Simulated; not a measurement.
**Geometry relaxation of Sn$_{7}$S$_{16}$ (charge −2) (part 4 of 4)**

Continued. System: Sn$_{7}$S$_{16}$ (defect cell, 23 atoms in the cell, total charge −2). Method: DFT PBE+D3(BJ), scalar-relativistic, plane waves, PAW, spin-polarised; cutoff 420 eV, 2×2×2 k-mesh, Gaussian smearing of 0.01 eV, collinear spins. The structure derives from a Materials Project entry. It belongs to a series of runs on one base structure; here: Sn vacancy (site b), charge -2, atoms relaxed at the host's cell.

Geometry of the input (Å; fractional positions):
```
-3.6685  6.3540  0.0000
-3.6685  -6.3540  0.0000
0.0000  0.0000  11.6527
Sn 0.6617  0.3308  0.6135
Sn 0.1885  0.7746  0.6370
Sn 0.6998  0.8562  0.6361
Sn 0.8259  0.1629  0.1225
Sn 0.3257  0.1615  0.1274
Sn 0.8272  0.6631  0.1257
Sn 0.3252  0.6631  0.1283
S  0.7720  0.1653  0.7632
S  0.2493  0.1442  0.6905
S  0.8492  0.6619  0.7535
S  0.3591  0.6296  0.7477
S  0.1602  0.3294  0.2536
S  0.6616  0.3278  0.2520
S  0.1564  0.8317  0.2554
S  0.6647  0.8342  0.2517
S  0.4926  0.4939  1.0004
S  -0.0049  0.4978  0.9985
S  0.4843  0.9898  0.9985
S  -0.0061  0.9972  0.9970
S  0.5027  -0.0155  0.4961
S  0.0862  0.1113  0.5433
S  0.5880  0.5598  0.4845
S  -0.0102  0.5083  0.4874
```

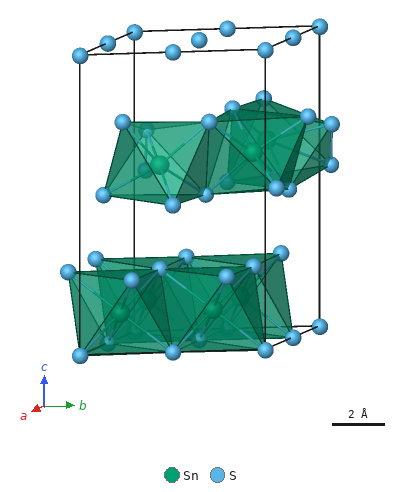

**Figure 1.** The geometry at step 5 of the log (polyhedral view of the cell of the calculation, seen slightly off an axis; polyhedra are completed across the faces of the cell).

**File populations.tsv**
```
# site	symbol	l	j	q_up	q_dn
# orbitals = lowdin
# n_electrons = 196.000000
# spilling = 0.006368
0	Sn	0_5S	-	0.629822	0.630401
0	Sn	1_5P	-	0.994818	0.997449
0	Sn	2_4D	-	4.998086	4.998064
1	Sn	0_5S	-	0.623451	0.623640
1	Sn	1_5P	-	0.988133	0.992044
1	Sn	2_4D	-	4.997801	4.997691
2	Sn	0_5S	-	0.632029	0.633192
2	Sn	1_5P	-	0.996385	0.998423
2	Sn	2_4D	-	4.998650	4.998623
3	Sn	0_5S	-	0.632900	0.637784
3	Sn	1_5P	-	1.002391	1.002318
3	Sn	2_4D	-	4.999015	4.999025
4	Sn	0_5S	-	0.629035	0.633511
4	Sn	1_5P	-	1.005596	1.005219
4	Sn	2_4D	-	4.999000	4.999006
5	Sn	0_5S	-	0.622815	0.622854
5	Sn	1_5P	-	1.004059	1.003973
5	Sn	2_4D	-	4.998996	4.999009
6	Sn	0_5S	-	0.684517	0.694452
6	Sn	1_5P	-	0.980526	0.980504
6	Sn	2_4D	-	4.999106	4.999111
7	S	0_3S	-	0.906179	0.906265
7	S	1_3P	-	2.340437	2.333516
8	S	0_3S	-	0.902866	0.902103
8	S	1_3P	-	2.161659	2.131591
9	S	0_3S	-	0.897585	0.897667
9	S	1_3P	-	2.318757	2.314766
10	S	0_3S	-	0.906600	0.906068
10	S	1_3P	-	2.354201	2.299577
11	S	0_3S	-	0.898183	0.898254
11	S	1_3P	-	2.280536	2.286436
12	S	0_3S	-	0.897233	0.897298
12	S	1_3P	-	2.285615	2.287382
13	S	0_3S	-	0.899200	0.899235
13	S	1_3P	-	2.274212	2.275813
14	S	0_3S	-	0.898118	0.898121
14	S	1_3P	-	2.275333	2.279384
15	S	0_3S	-	0.897181	0.897358
15	S	1_3P	-	2.288453	2.291147
16	S	0_3S	-	0.897324	0.897520
16	S	1_3P	-	2.277127	2.280392
17	S	0_3S	-	0.899863	0.899875
17	S	1_3P	-	2.275000	2.280948
18	S	0_3S	-	0.898615	0.898665
18	S	1_3P	-	2.297801	2.299412
19	S	0_3S	-	0.900469	0.900545
19	S	1_3P	-	2.321778	2.314781
20	S	0_3S	-	0.914737	0.913600
20	S	1_3P	-	2.220402	2.120650
21	S	0_3S	-	0.906496	0.906616
21	S	1_3P	-	2.336381	2.323176
22	S	0_3S	-	0.905595	0.904766
22	S	1_3P	-	2.351662	2.260001
```

**Trajectory as extended XYZ (Å, eV, eV/Å), 9 frames, from step=1 to step=9**
```
23
Lattice="-3.6685 6.3540 0.0000 -3.6685 -6.3540 0.0000 0.0000 0.0000 11.6527" Properties=species:S:1:pos:R:3:forces:R:3 step=1 energy=-56600.53956
Sn   -3.6408    2.1028    7.1485   -0.1377   0.0320  -0.1162
Sn   -3.5331   -3.7242    7.4229    0.1240  -0.1076  -0.2437
Sn   -5.7085   -0.9937    7.4126    0.0444   0.0788  -0.1725
Sn   -3.6275    4.2125    1.4278    0.0178  -0.0155   0.0062
Sn   -1.7875    1.0433    1.4848    0.0009   0.0210   0.0020
Sn   -5.4675    1.0427    1.4646    0.0076  -0.0062   0.0037
Sn   -3.6256   -2.1476    1.4945   -0.0140  -0.0027  -0.0039
S    -3.4386    3.8552    8.8934   -0.0138  -0.0313  -0.1915
S    -1.4437    0.6680    8.0463   -0.1395   0.3480   0.4767
S    -5.5436    1.1898    8.7802   -0.0064  -0.0539   0.0755
S    -3.6273   -1.7187    8.7129    0.0099   0.1386   0.1996
S    -1.7964   -1.0751    2.9546    0.1146  -0.0176   0.1513
S    -3.6295    2.1207    2.9368   -0.0590  -0.0074   0.0876
S    -3.6246   -4.2909    2.9757    0.0622  -0.0605   0.1004
S    -5.4987   -1.0773    2.9331   -0.0495   0.0780   0.0704
S    -3.6193   -0.0083   11.6568   -0.0770   0.0577  -0.1289
S    -1.8085   -3.1942   11.6348    0.0175  -0.0754  -0.0936
S    -5.4078   -3.2119   11.6350   -0.0879  -0.0162  -0.1076
S    -3.6360   -6.3750   11.6175    0.0546   0.0328  -0.1089
S    -1.7873    3.2923    5.7815   -0.0437  -0.0210   0.0252
S    -0.7246   -0.1599    6.3312    0.3793  -0.2360  -0.3846
S    -4.2104    0.1792    5.6458    0.0472  -0.2932   0.1731
S    -1.8273   -3.2945    5.6801   -0.2518   0.1576   0.1798
23
Lattice="-3.6685 6.3540 0.0000 -3.6685 -6.3540 0.0000 0.0000 0.0000 11.6527" Properties=species:S:1:pos:R:3:forces:R:3 step=2 energy=-56600.62494
Sn   -3.7047    2.0556    7.0745   -0.1737  -0.0461  -0.3510
Sn   -3.5292   -3.6675    7.4550    0.1708  -0.1227  -0.1455
Sn   -5.6703   -1.0111    7.4067   -0.1013   0.1361  -0.0758
Sn   -3.6312    4.2070    1.4171    0.0112   0.0132   0.0027
Sn   -1.7932    1.0346    1.4817    0.0225   0.0070   0.0247
Sn   -5.4710    1.0404    1.4550   -0.0203   0.0006   0.0205
Sn   -3.6297   -2.1486    1.4879   -0.0056  -0.0167   0.0244
S    -3.4786    3.8241    8.7809    0.0962   0.0397   0.2825
S    -1.4219    0.7548    8.0961   -0.0948  -0.1638  -0.0200
S    -5.5632    1.1713    8.7911    0.1548   0.0914  -0.1000
S    -3.6172   -1.6759    8.7979   -0.1104  -0.0984   0.0939
S    -1.7755   -1.0871    2.9802    0.0356   0.0864  -0.1802
S    -3.6459    2.1159    2.9477   -0.0196  -0.0503  -0.0822
S    -3.6163   -4.3079    2.9882   -0.0221  -0.0859  -0.0987
S    -5.5150   -1.0642    2.9389   -0.0660   0.0356  -0.0657
S    -3.6382    0.0019   11.6211    0.0444   0.1159   0.1992
S    -1.8103   -3.2112   11.6074    0.0973  -0.0318   0.0972
S    -5.4265   -3.2225   11.6091   -0.1109  -0.0562   0.0403
S    -3.6291   -6.3725   11.5882   -0.0265  -0.0167   0.1222
S    -1.8062    3.2627    5.7903    0.0280   0.0179  -0.1177
S    -0.6299   -0.0989    6.3857   -0.0159   0.0420  -0.0955
S    -4.1149    0.0100    5.6636    0.0233   0.2121   0.2820
S    -1.8960   -3.1757    5.7070    0.0831  -0.1093   0.1425
23
Lattice="-3.6685 6.3540 0.0000 -3.6685 -6.3540 0.0000 0.0000 0.0000 11.6527" Properties=species:S:1:pos:R:3:forces:R:3 step=3 energy=-56600.67650
Sn   -3.6712    2.0873    7.0398   -0.1560  -0.0230  -0.2353
Sn   -3.5068   -3.6886    7.4080    0.1005  -0.0627  -0.0328
Sn   -5.6563   -0.9982    7.3730   -0.0185   0.1115  -0.0239
Sn   -3.6516    4.2023    1.4500   -0.0211   0.0116   0.0310
Sn   -1.8133    1.0388    1.5153   -0.0112  -0.0317   0.0314
Sn   -5.4966    1.0374    1.4925    0.0031  -0.0097   0.0131
Sn   -3.6563   -2.1550    1.5190    0.0260   0.0308   0.0159
S    -3.4368    3.8356    8.7778    0.0546   0.0037   0.0949
S    -1.4095    0.7295    8.0349   -0.0066  -0.0800  -0.0136
S    -5.5141    1.1877    8.7478   -0.0003   0.0398  -0.0194
S    -3.6204   -1.7078    8.7716   -0.0534  -0.0825   0.0921
S    -1.7947   -1.0828    2.9959    0.0387   0.0741  -0.1018
S    -3.6706    2.1096    2.9771    0.0357  -0.0104  -0.0543
S    -3.6397   -4.3158    3.0199   -0.0399  -0.0598  -0.0763
S    -5.5429   -1.0653    2.9696   -0.0667   0.0239  -0.0251
S    -3.6580    0.0103   11.6706    0.0355   0.0521   0.0523
S    -1.8256   -3.2191   11.6470    0.0644  -0.0256   0.0147
S    -5.4593   -3.2285   11.6380   -0.0609  -0.0538   0.0345
S    -3.6530   -6.3758   11.6302   -0.0235   0.0099   0.0176
S    -1.7747    3.2816    5.7396   -0.0201  -0.0153   0.0026
S    -0.6090   -0.1052    6.3149    0.0243   0.0424  -0.0055
S    -4.0838    0.0375    5.6638    0.0385   0.0778   0.0928
S    -1.8698   -3.1801    5.6751    0.0567  -0.0233   0.0952
23
Lattice="-3.6685 6.3540 0.0000 -3.6685 -6.3540 0.0000 0.0000 0.0000 11.6527" Properties=species:S:1:pos:R:3:forces:R:3 step=4 energy=-56600.62855 accepted=F
Sn   -3.7152    2.1671    6.8618    0.0927   0.0060   0.4741
Sn   -3.5149   -3.7683    7.4438   -0.1900  -0.0426  -0.0808
Sn   -5.5699   -0.9594    7.4402   -0.2075  -0.2197  -0.1939
Sn   -3.6734    4.2197    1.4743    0.0364  -0.0070  -0.1071
Sn   -1.8341    1.0529    1.5160    0.0748   0.0433  -0.0315
Sn   -5.5139    1.0465    1.5008   -0.0318   0.0691  -0.0835
Sn   -3.6727   -2.1284    1.5296   -0.0094  -0.1097  -0.1016
S    -3.3915    3.8089    8.7413   -0.0278  -0.1125  -0.1585
S    -1.4114    0.6187    7.9595   -0.0120   0.0929   0.0422
S    -5.4971    1.2108    8.7575    0.2148   0.0557  -0.0084
S    -3.6579   -1.8474    8.9003    0.0529   0.0638  -0.0447
S    -1.7903   -1.0218    2.9777   -0.0433  -0.1704   0.1452
S    -3.6721    2.1065    2.9866   -0.0917   0.0891   0.0401
S    -3.6786   -4.3290    3.0063    0.0949   0.1153   0.0386
S    -5.6080   -1.0238    2.9814    0.1238  -0.1351   0.0343
S    -3.6454    0.0534   11.6793   -0.1590  -0.1261  -0.0203
S    -1.7809   -3.2249   11.6595   -0.1612   0.0939   0.0563
S    -5.5179   -3.2568   11.6637    0.0548   0.2116  -0.0026
S    -3.6847   -6.3517   11.6311    0.0847  -0.1045   0.0183
S    -1.7575    3.2634    5.7228    0.1694   0.1366  -0.0133
S    -0.4705   -0.0816    6.2555    0.0361  -0.0418   0.0105
S    -4.0089    0.0027    5.7046   -0.0726   0.0406   0.0161
S    -1.9472   -3.1225    5.6778   -0.0290   0.0515  -0.0298
23
Lattice="-3.6685 6.3540 0.0000 -3.6685 -6.3540 0.0000 0.0000 0.0000 11.6527" Properties=species:S:1:pos:R:3:forces:R:3 step=5 energy=-56600.70057
Sn   -3.6747    2.1234    7.0003   -0.0468  -0.0198   0.0036
Sn   -3.5026   -3.7266    7.4365   -0.0095  -0.0054  -0.0128
Sn   -5.6264   -0.9798    7.4076    0.0033  -0.0200  -0.0470
Sn   -3.6682    4.2074    1.4410    0.0059  -0.0078   0.0002
Sn   -1.8276    1.0412    1.4980   -0.0133   0.0067  -0.0029
Sn   -5.5116    1.0384    1.4778    0.0122   0.0032  -0.0042
Sn   -3.6690   -2.1492    1.5047   -0.0058  -0.0022  -0.0180
S    -3.4048    3.8273    8.7902   -0.0079   0.0087  -0.0199
S    -1.4095    0.6854    8.0222    0.0064   0.0030   0.0157
S    -5.4846    1.2038    8.7620   -0.0023  -0.0076   0.0233
S    -3.6406   -1.7720    8.8417    0.0045  -0.0188   0.0252
S    -1.7987   -1.0634    2.9690   -0.0067  -0.0100   0.0268
S    -3.6797    2.1098    2.9590    0.0037   0.0013   0.0326
S    -3.6609   -4.3235    2.9930    0.0130   0.0133   0.0307
S    -5.5733   -1.0569    2.9554    0.0172  -0.0079   0.0270
S    -3.6650    0.0222   11.6614    0.0001  -0.0049  -0.0043
S    -1.8196   -3.2214   11.6380   -0.0202   0.0157  -0.0017
S    -5.4912   -3.2363   11.6343    0.0154   0.0026   0.0032
S    -3.6701   -6.3732   11.6148   -0.0110  -0.0030  -0.0046
S    -1.7545    3.2847    5.7533    0.0115   0.0208  -0.0221
S    -0.5492   -0.0867    6.3012    0.0237  -0.0135   0.0050
S    -4.0502    0.0382    5.7049    0.0073  -0.0073  -0.0305
S    -1.8821   -3.1577    5.7050   -0.0007   0.0530  -0.0251
23
Lattice="-3.6685 6.3540 0.0000 -3.6685 -6.3540 0.0000 0.0000 0.0000 11.6527" Properties=species:S:1:pos:R:3:forces:R:3 step=6 energy=-56600.69999 accepted=F
Sn   -3.6868    2.1277    6.9634   -0.0149   0.0205   0.0033
Sn   -3.5043   -3.7475    7.4220    0.0424   0.0269  -0.0267
Sn   -5.6054   -0.9934    7.3631    0.0030   0.0084   0.0233
Sn   -3.6789    4.2126    1.4735    0.0053   0.0129   0.0060
Sn   -1.8364    1.0469    1.5316    0.0137  -0.0161   0.0031
Sn   -5.5137    1.0424    1.5110   -0.0263  -0.0107  -0.0046
Sn   -3.6801   -2.1481    1.5345    0.0146   0.0071   0.0142
S    -3.4075    3.8340    8.7471    0.0257  -0.0275   0.0237
S    -1.3910    0.6532    7.9576   -0.0127   0.0031   0.0231
S    -5.4696    1.1861    8.7346   -0.0038   0.0218   0.0097
S    -3.6402   -1.7927    8.8291   -0.0306  -0.0058   0.0056
S    -1.8104   -1.0614    3.0013   -0.0123  -0.0020  -0.0164
S    -3.6836    2.1181    2.9929   -0.0065  -0.0116  -0.0007
S    -3.6610   -4.3198    3.0281   -0.0272   0.0225  -0.0267
S    -5.5800   -1.0552    2.9879    0.0033   0.0042  -0.0034
S    -3.6751    0.0203   11.6902    0.0105   0.0089   0.0045
S    -1.8324   -3.2161   11.6685    0.0027  -0.0031  -0.0169
S    -5.5027   -3.2284   11.6652    0.0098  -0.0078  -0.0179
S    -3.6812   -6.3686   11.6499    0.0006   0.0110  -0.0301
S    -1.7498    3.2903    5.7240    0.0080  -0.0550   0.0020
S    -0.4995   -0.0816    6.2337   -0.0246  -0.0086   0.0331
S    -4.0319    0.0426    5.6681    0.0165   0.0059  -0.0090
S    -1.8925   -3.1260    5.6940    0.0025  -0.0051   0.0008
23
Lattice="-3.6685 6.3540 0.0000 -3.6685 -6.3540 0.0000 0.0000 0.0000 11.6527" Properties=species:S:1:pos:R:3:forces:R:3 step=7 energy=-56600.70326
Sn   -3.6919    2.1230    6.9845   -0.0009  -0.0067   0.0112
Sn   -3.5056   -3.7487    7.4051   -0.0015  -0.0467   0.0300
Sn   -5.6084   -1.0013    7.3871   -0.0183   0.0478   0.0222
Sn   -3.6696    4.2119    1.4579    0.0070   0.0019  -0.0053
Sn   -1.8304    1.0457    1.5152    0.0068   0.0014   0.0008
Sn   -5.5102    1.0429    1.4893   -0.0104   0.0003  -0.0060
Sn   -3.6706   -2.1454    1.5129   -0.0015  -0.0030  -0.0037
S    -3.4008    3.8180    8.7769    0.0104   0.0237  -0.0367
S    -1.4192    0.6768    8.0194    0.0126   0.0089   0.0042
S    -5.4809    1.1909    8.7467   -0.0205   0.0037  -0.0266
S    -3.6415   -1.8080    8.8372   -0.0154   0.0139  -0.0121
S    -1.8045   -1.0620    2.9840    0.0050   0.0073   0.0033
S    -3.6807    2.1147    2.9777   -0.0016  -0.0081  -0.0133
S    -3.6577   -4.3171    3.0063    0.0018   0.0058   0.0090
S    -5.5684   -1.0534    2.9683   -0.0104   0.0000   0.0040
S    -3.6648    0.0259   11.6707   -0.0078  -0.0018   0.0027
S    -1.8227   -3.2141   11.6488    0.0034  -0.0067   0.0023
S    -5.4930   -3.2321   11.6481   -0.0007   0.0047  -0.0004
S    -3.6759   -6.3691   11.6297    0.0116   0.0012   0.0025
S    -1.7586    3.2794    5.7305    0.0142  -0.0119   0.0252
S    -0.5298   -0.0704    6.2975    0.0124  -0.0272  -0.0260
S    -4.0478    0.0439    5.6801   -0.0186  -0.0140   0.0185
S    -1.8814   -3.1164    5.6975    0.0223   0.0057  -0.0057
23
Lattice="-3.6685 6.3540 0.0000 -3.6685 -6.3540 0.0000 0.0000 0.0000 11.6527" Properties=species:S:1:pos:R:3:forces:R:3 step=8 energy=-56600.69989 accepted=F
Sn   -3.6929    2.1224    6.9865    0.0367   0.0309  -0.0483
Sn   -3.5051   -3.7495    7.4256   -0.0203   0.0540  -0.0551
Sn   -5.6105   -0.9888    7.3894    0.0010  -0.0511  -0.0425
Sn   -3.6702    4.2089    1.4572   -0.0075   0.0046   0.0137
Sn   -1.8288    1.0472    1.5167   -0.0134  -0.0075   0.0091
Sn   -5.5158    1.0420    1.4930    0.0139   0.0038   0.0104
Sn   -3.6722   -2.1425    1.5145    0.0064  -0.0026   0.0118
S    -3.4025    3.8444    8.7642   -0.0481  -0.0972   0.0496
S    -1.4012    0.6603    7.9910    0.0050  -0.0534  -0.0414
S    -5.4807    1.1945    8.7507    0.0308   0.0165   0.0369
S    -3.6464   -1.7930    8.8344    0.0349  -0.0222   0.0462
S    -1.8030   -1.0608    2.9859   -0.0077  -0.0011  -0.0172
S    -3.6834    2.1108    2.9779    0.0091   0.0068  -0.0052
S    -3.6583   -4.3121    3.0112   -0.0095  -0.0031  -0.0107
S    -5.5763   -1.0557    2.9719    0.0102  -0.0049  -0.0056
S    -3.6694    0.0263   11.6745    0.0105   0.0015   0.0026
S    -1.8234   -3.2161   11.6510   -0.0067   0.0089  -0.0029
S    -5.4940   -3.2309   11.6476    0.0027  -0.0058  -0.0014
S    -3.6743   -6.3690   11.6317   -0.0128   0.0015  -0.0121
S    -1.7482    3.2736    5.7425   -0.0413  -0.0106  -0.0075
S    -0.5057   -0.0888    6.2662   -0.0966   0.0709   0.0701
S    -4.0640    0.0344    5.6840    0.0808   0.0739  -0.0204
S    -1.8878   -3.1222    5.7037    0.0220  -0.0139   0.0199
23
Lattice="-3.6685 6.3540 0.0000 -3.6685 -6.3540 0.0000 0.0000 0.0000 11.6527" Properties=species:S:1:pos:R:3:forces:R:3 step=9 energy=-56600.70432
Sn   -3.6893    2.1208    6.9847   -0.0078  -0.0011  -0.0050
Sn   -3.5072   -3.7481    7.4180    0.0075   0.0053  -0.0100
Sn   -5.6162   -0.9955    7.3859    0.0030   0.0036   0.0010
Sn   -3.6664    4.2120    1.4554   -0.0021  -0.0004   0.0036
Sn   -1.8266    1.0472    1.5143   -0.0050   0.0004   0.0038
Sn   -5.5108    1.0435    1.4899    0.0053   0.0037   0.0037
Sn   -3.6679   -2.1431    1.5144    0.0004  -0.0015   0.0013
S    -3.4076    3.8250    8.7693    0.0012  -0.0030   0.0119
S    -1.4147    0.6685    8.0102    0.0030  -0.0077  -0.0024
S    -5.4844    1.1918    8.7484    0.0020  -0.0035  -0.0043
S    -3.6500   -1.8011    8.8398   -0.0034   0.0011  -0.0049
S    -1.7985   -1.0594    2.9843   -0.0067  -0.0001  -0.0077
S    -3.6795    2.1143    2.9749    0.0036  -0.0024   0.0008
S    -3.6559   -4.3138    3.0083   -0.0013  -0.0020  -0.0022
S    -5.5703   -1.0531    2.9694    0.0025  -0.0024  -0.0006
S    -3.6646    0.0265   11.6727    0.0039   0.0013  -0.0024
S    -1.8203   -3.2143   11.6490   -0.0037   0.0036   0.0003
S    -5.4904   -3.2303   11.6470    0.0031  -0.0009  -0.0010
S    -3.6715   -6.3678   11.6283   -0.0040   0.0008   0.0003
S    -1.7529    3.2736    5.7366   -0.0059   0.0036   0.0025
S    -0.5331   -0.0809    6.2853    0.0005   0.0038   0.0073
S    -4.0535    0.0403    5.6825    0.0041   0.0000   0.0027
S    -1.8827   -3.1209    5.7030    0.0000  -0.0020   0.0012
```

**Summary**

- outcome: converged
- electrons treated: 196
- free energy: −56600.7043 eV
- Fermi energy: 6.707 eV
- gap on the k-point mesh: none (metallic)
- net moment of the cell: 0.25 μB
- integrated absolute moment: 0.39 μB
- final volume: 543.24 Å³
- largest force (length of the vector) at the end: 0.014 eV/Å
- hardware: 4 threads of Arm Neoverse V2, 24 GiB of memory available, shared host
- wall time: 4.3 min (CPU time 17 min)
- peak memory: 2.1 GiB

**Remarks**

The cell is charged and computed with a neutralising background, so its energy and pressure depend on the cell and aren't those of a real crystal. The k-point mesh may be coarse for a cell of this size, so the results may not be converged.
